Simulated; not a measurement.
## YSb (Fm-3m): the states at the Fermi level

The calculation's input:

```yaml
crystal:
  lattice:
    - [0.0, 3.095, 3.095]
    - [3.095, 0.0, 3.095]
    - [3.095, 3.095, 0.0]
  atoms:
    - { symbol: "Y", position: [0.5, 0.5, 0.5] }
    - { symbol: Sb, position: [0.0, 0.0, 0.0] }
basis:
  ecutwfc: 420
kpoints:
  mp_grid: { grid: [12, 12, 12] }
hamiltonian:
  xc: lda
scf:
  occupations: { method: gaussian, width: 0.05 }
output:
  forces: true
  eigenvalues: true
  eigenstates:
    nscf_kmesh: { grid: [28, 28, 28] }
    top_band: c12
    de_dk: true
    localisation: true
  stress: true
checkpoint:
  write: ck
  compress: false
  write_wavefunctions: false
  write_every: 100000
magnetization:
  noncollinear: true
  spin_orbit: true
```

Run with:

```sh
dft run input.yaml --threads 1 --pin off --max-ram 3072MiB --backend cpu --events-out ev --progress --plain --runs-dir out
```

These are results of an electronic-structure code, DFT LDA, spin-orbit coupling, plane waves, PAW; levels and slopes on a dense k mesh at the converged density, not measurements. Non-magnetic. With an inversion centre and no moment every band is doubly degenerate; a pair is shown and named once. Mesh 28×28×28, interpolated with the band slopes. Cell and positions as given, without relaxation (residual pressure −4 GPa).

### 1. The sheets

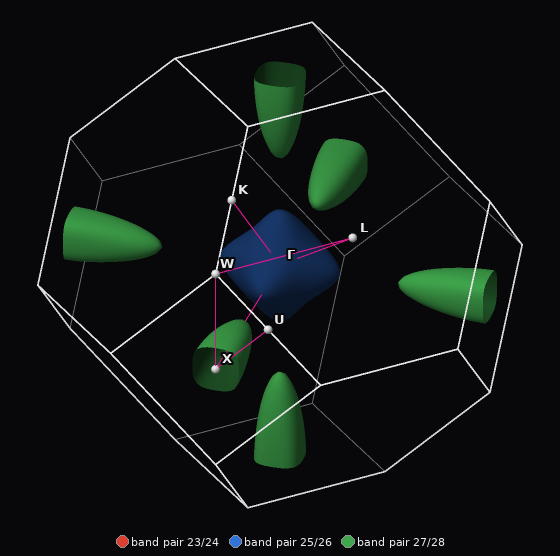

Computed Fermi surface of this crystal. Each colour is one band. The brighter face of a sheet looks towards empty states.

Describe the Fermi surface sheet by sheet.

Answer. Three doubly degenerate bands cross the Fermi level; this is a three-dimensional metal. One further band (pair 21/22) crosses it only in tiny pockets, up to 116 meV deep, and is left out of the picture of the sheets.

Band pair 23/24: one hole pocket centred at Γ (0.55 % of the zone).
Band pair 25/26: one hole pocket centred at Γ (1.3 % of the zone).
Band pair 27/28: three electron pockets centred at X (each 0.62 % of the zone).
A pocket cut by a face of the zone is counted once with the part on the opposite face.

### 2. Nesting

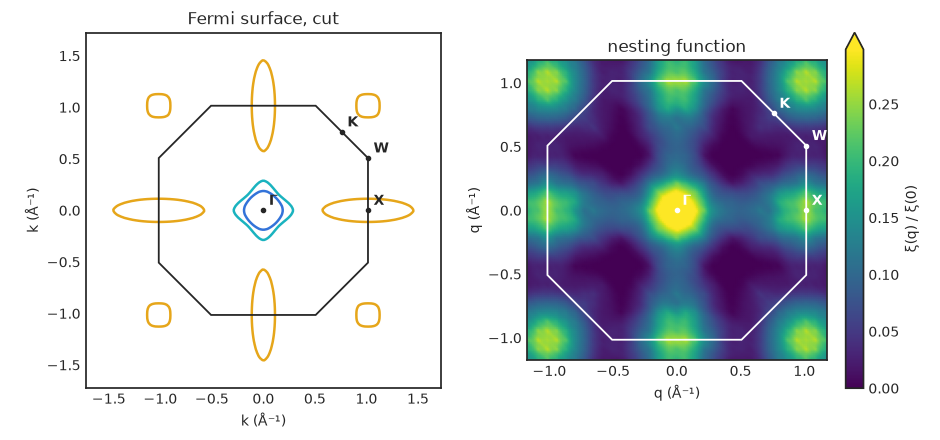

This crystal: a cut of the Fermi surface and the nesting function ξ(q) = Σ δ(ε_k) δ(ε_k+q) over all sheets (each δ a Gaussian as wide as the level changes between mesh points, at least 0.03 eV; heights depend on it), both in the plane through Γ, X and W.

Where is the strongest nesting away from q = 0?

Answer. The highest maximum lies near X, at q = (−0.46, 0.04, −0.50) in units of the primitive reciprocal vectors. It reaches 0.27 of the value at q = 0, against a mean of 0.04. A peak of ξ alone doesn't prove an instability there.

### 3. Speeds

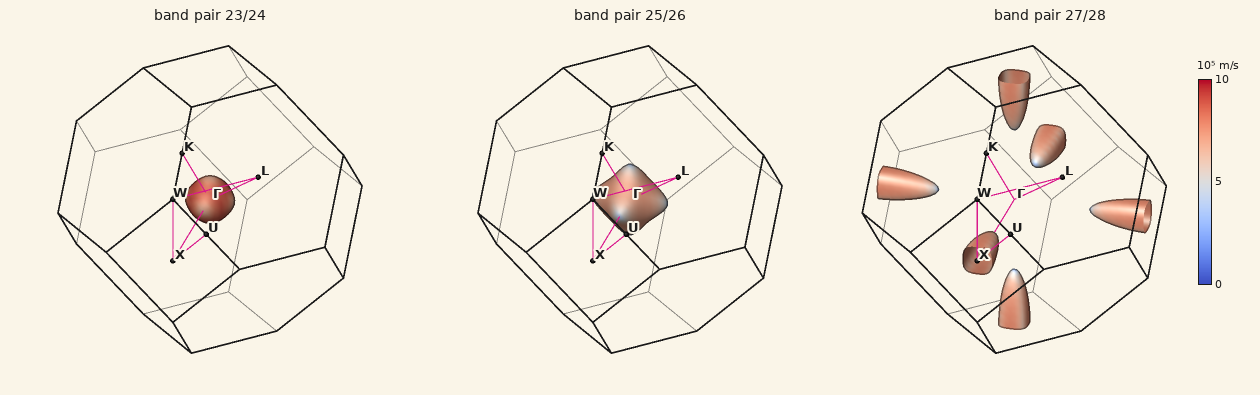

Fermi surface of this crystal, coloured by the Fermi speed.

How fast are the electrons on each sheet?

Answer. Band pair 23/24: 6.8 to 8.8 × 10⁵ m/s over most of the sheet, 8.0 × 10⁵ m/s on average over states. Band pair 25/26: 5.3 to 7.1 × 10⁵ m/s over most of the sheet, 6.4 × 10⁵ m/s on average over states. Band pair 27/28: 5.8 to 7.6 × 10⁵ m/s over most of the sheet, 6.8 × 10⁵ m/s on average over states.

Which of these bands adds most to the density of states at the Fermi level?

Answer. Band pair 27/28, with 0.17 of 0.30 states/eV per cell.

### 4. Quantum oscillations

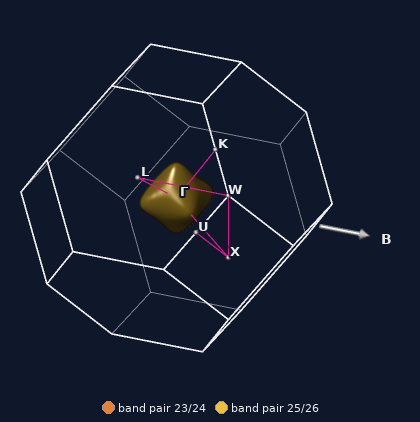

Bands of this crystal with a closed pocket at the Fermi level (other bands may have more); the arrow B points along ⟨110⟩. Each colour is one band. The brighter face of a sheet looks towards empty states. Conventional cell: a = 6.19 Å, b = 6.19 Å, c = 6.19 Å, α = 90.00°, β = 90.00°, γ = 90.00°.

Estimate the largest cross-section normal to ⟨110⟩, and the quantum-oscillation frequency for a field along ⟨110⟩, of the pocket of band pair 23/24 at Γ and the pocket of band pair 25/26 at Γ.

Answer. The hole pocket of band pair 23/24 at Γ: about 0.097 Å⁻², so F = ħA/2πe ≈ 1.0 kT; it holds 0.011 holes per cell. The hole pocket of band pair 25/26 at Γ: about 0.17 Å⁻², so F = ħA/2πe ≈ 1.8 kT; it holds 0.025 holes per cell.

### 5. Cuts and bands

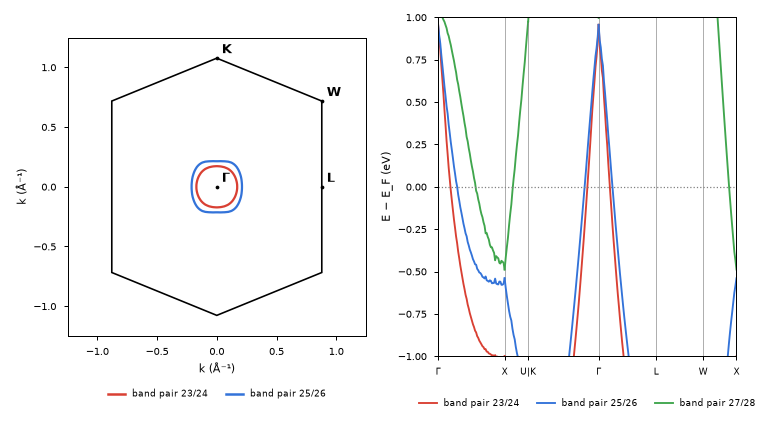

This crystal: cut through the Fermi surface in the plane through Γ, L and W, and the bands that cross the Fermi level.

For each band, read its level at the labelled points (eV from the Fermi level).

Answer.
| band | Γ | X | L | W |
| --- | --- | --- | --- | --- |
| band pair 23/24 | +0.96 | −1.00 | below | below |
| band pair 25/26 | +0.96 | −0.54 | below | below |
| band pair 27/28 | +1.00 | −0.49 | above | above |

Negative values are filled states; "above" and "below" lie outside the plotted window.

Necks and pockets thinner than about two mesh steps aren't resolved, so separate pockets may in truth be joined.

Cost: 3.9 min on 1 thread of Arm Neoverse V2, with other jobs on the host, peak memory 1.3 GiB.
